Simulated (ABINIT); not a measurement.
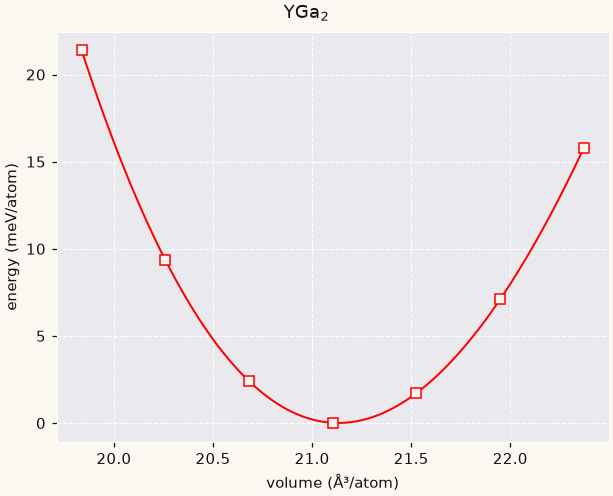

The figure shows the energy against volume for YGa₂, space group P6/mmm (No. 191).

The given structure:
```cif
data_structure
_symmetry_space_group_name_H-M 'P 1'
_symmetry_Int_Tables_number 1
_cell_length_a 4.2170
_cell_length_b 4.2170
_cell_length_c 4.1110
_cell_angle_alpha 90.000
_cell_angle_beta 90.000
_cell_angle_gamma 120.000
_cell_volume 63.31
loop_
_atom_site_label
_atom_site_type_symbol
_atom_site_fract_x
_atom_site_fract_y
_atom_site_fract_z
_atom_site_occupancy
Y1 Y 0.00000 0.00000 0.00000 1
Ga1 Ga 0.66667 0.33333 0.50000 1
Ga2 Ga 0.33333 0.66667 0.50000 1
```

Calculation (ABINIT 10.8.3): plane-wave DFT, no spin polarisation; energies at scaled volumes of the given cell, shape and fractions fixed, counted from the fit's minimum, third-order Birch-Murnaghan fit. Level: PBE.

- k mesh: 7×7×7
- occupations: Fermi–Dirac
- smearing width: 0.05 eV
- potentials: JTH PAW PBE v2.0
- wave cutoff: 462.6 eV
- program settings: ecut fine grid 925.187 eV

This calculation gives: equilibrium volume 21.13 Å³/atom and bulk modulus 77.1 GPa.

Now Y is replaced by Ca on all its sites, which gives CaGa₂ in the same structure. The second calculation uses wave cutoff 517.0163 eV and k mesh 7×7×6. How do these quantities change?

The equilibrium volume rises from 21.13 to 23.53 Å³/atom (+11 %) and the bulk modulus falls from 77.1 to 49.3 GPa (−36 %).

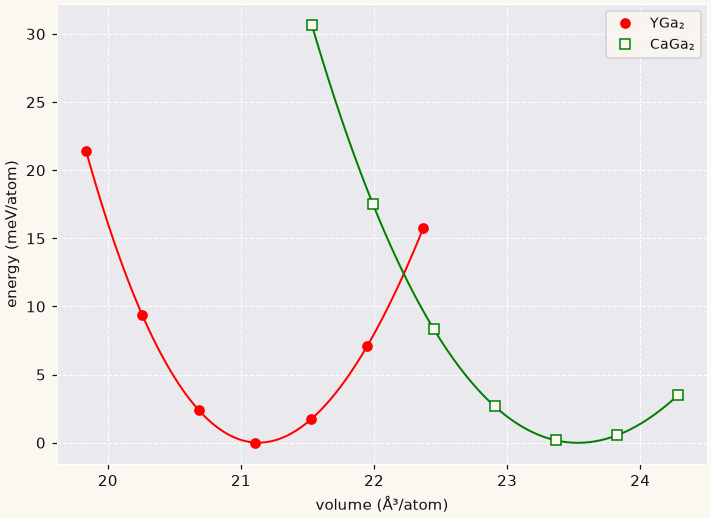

The two results together.

For both, limits of the calculation: pressures at fixed basis lie under the slope of the energies; the atomic fractions, and in a volume scan the shape, are frozen while scaling, which makes layered, chain and framework solids too stiff.

V0 and the bulk modulus come from third-order Birch–Murnaghan fits.

Cost: of two timed runs behind this (PBE equation of state; inputs of 3 atoms), the shorter took 4.4 min of wall time and the longer 5.7 min, on one thread of Arm Neoverse N1 or Arm Neoverse V1. Launch command: `abinit run.abi > log 2>&1`. The hosts were shared, so the times are rough.
